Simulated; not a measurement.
**YbB₆: density, localisation and related maps**

```
Yb B
1.0
     4.09727    0.00000    0.00000
     0.00000    4.09727    0.00000
     0.00000    0.00000    4.09727
Yb B
1 6
Cartesian
  0.0000 0.0000 0.0000
  2.0486 2.0486 3.2770
  2.0486 2.0486 0.8203
  2.0486 3.2770 2.0486
  3.2770 2.0486 2.0486
  2.0486 0.8203 2.0486
  0.8203 2.0486 2.0486
```

Space group Pm-3m; no Hubbard U on the f states and no spin–orbit coupling; the program warned that a starting moment wasn't kept; spin-polarised, but the moments vanished.

All numbers below come from Kohn-Sham DFT of a periodic cell, PBEsol, built-in PAW.

In a PAW calculation such maps are meaningful between the atoms, not at the nuclei.

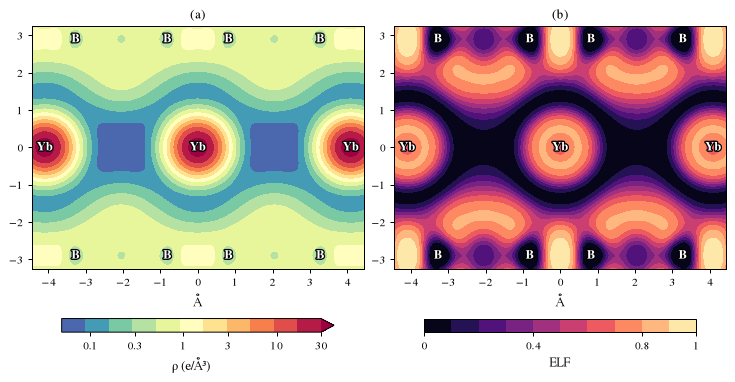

Figure 1. (a) valence charge density (pseudo); (b) ELF on the (101̄) plane of the conventional cell.

Question: Interpret the plot.

Answer:
- The section cuts through Yb and B sites.
- Atoms just off the plane (B, 0.9 Å away) can leave unmarked features too.
- B–B (1.64 Å): ρ at the midpoint is about 1.1 e/Å³; the ELF peaks at about 0.95 between the atoms.
- Yb–B (3.01 Å): the density is about 0.13 e/Å³ at the midpoint; the ELF peaks at about 0.55 in the valence shell of B, 0.9 Å from its nucleus, and drops to about 0.05 between the two atoms; no localised pair shows between them.
- Between the atoms the lowest density in this plane is 0.05 e/Å³.
- The features right at Yb lie inside the PAW spheres, where the map follows smoothed inner orbitals and isn't to be read closely.

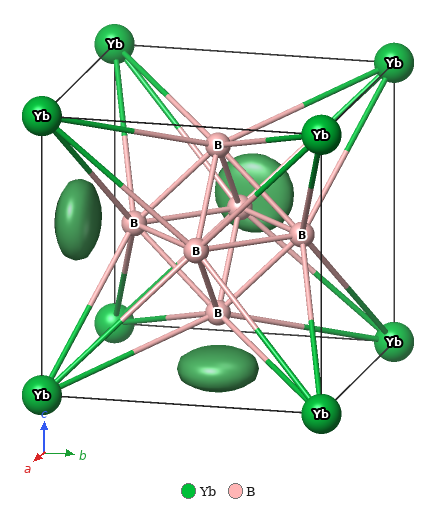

Figure 2. Isosurface of the electron localisation function at 0.85 (green), seen slightly off an axis. Core shells and regions of very low density are left out. Sticks mark near contacts.

Question: Identify the bonds, lone pairs and shells in this picture.

Answer: The ELF exceeds this value in three regions between bonded B–B atoms (shared pairs), counted in one cell of 7 atoms. Regions shared between cells count once.

Timing: the PBEsol cell relaxation behind this (7 atoms in its input) took 14 s of wall time on 4 threads of Arm Neoverse V2, with a peak memory of 0.44 GiB. Command: `dft run input.yaml --threads 4 --pin off --max-ram 11264MiB --backend cpu --events-out ev --progress --plain --runs-dir out`. The host was shared, so the time is rough. The program was a development build.
